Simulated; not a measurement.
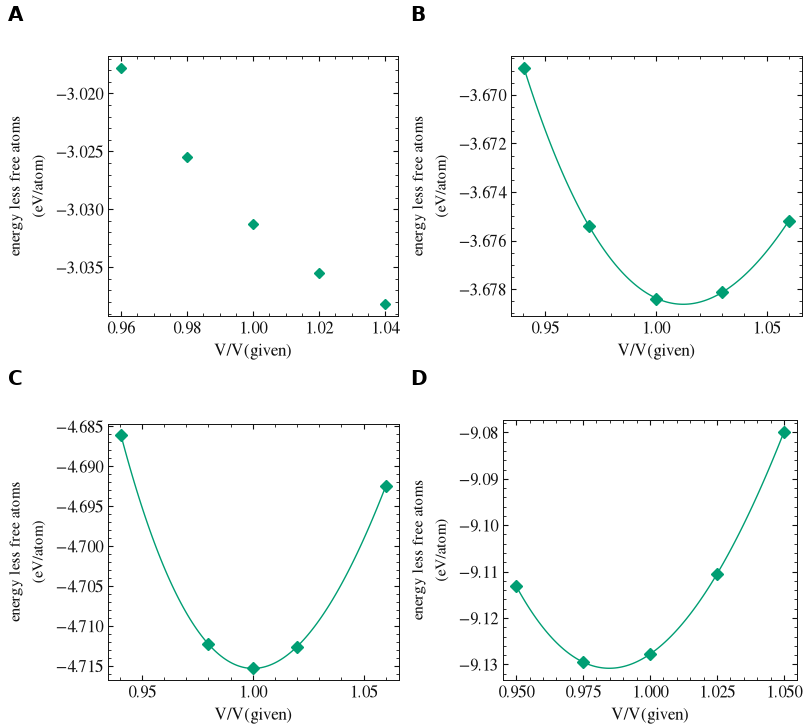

Each panel shows the energy less free atoms against V/V(given) for one of these solids: LiCl, Fm-3m (No. 225), 16.9 Å³/atom; RbBr, Fm-3m (No. 225), 40.3 Å³/atom; Ru, Fm-3m (No. 225), 14.0 Å³/atom; TePt, F-43m (No. 216), 27.4 Å³/atom.

Calculation: periodic Kohn-Sham DFT of a crystal at fixed atoms, scaled to the stated factor times the given cell; pressure positive in compression, energy less spherical unpolarised free atoms. Level: PBE.

Match the panels to the solids.

A is RbBr (energy less free atoms from −3.0382 eV/atom to −3.0178 eV/atom); B is LiCl (energy less free atoms from −3.6784 eV/atom to −3.6689 eV/atom, V0 17.08 Å³/atom, B0 31.6 GPa); C is TePt (energy less free atoms from −4.7153 eV/atom to −4.6861 eV/atom, V0 27.43 Å³/atom, B0 84.2 GPa); D is Ru (energy less free atoms from −9.1295 eV/atom to −9.0799 eV/atom, V0 13.83 Å³/atom, B0 306 GPa).

For RbBr, limits of the calculation: the volumes run don't bracket the minimum of the energy, so any equilibrium value is extrapolated.

For TePt, limits of the calculation: no spin-orbit coupling on heavy atoms.

Run times: 20 timed runs behind this took 2.2 to 55 s of wall time each (median 7.3 s), on one thread (processor not recorded). The program was a development build.
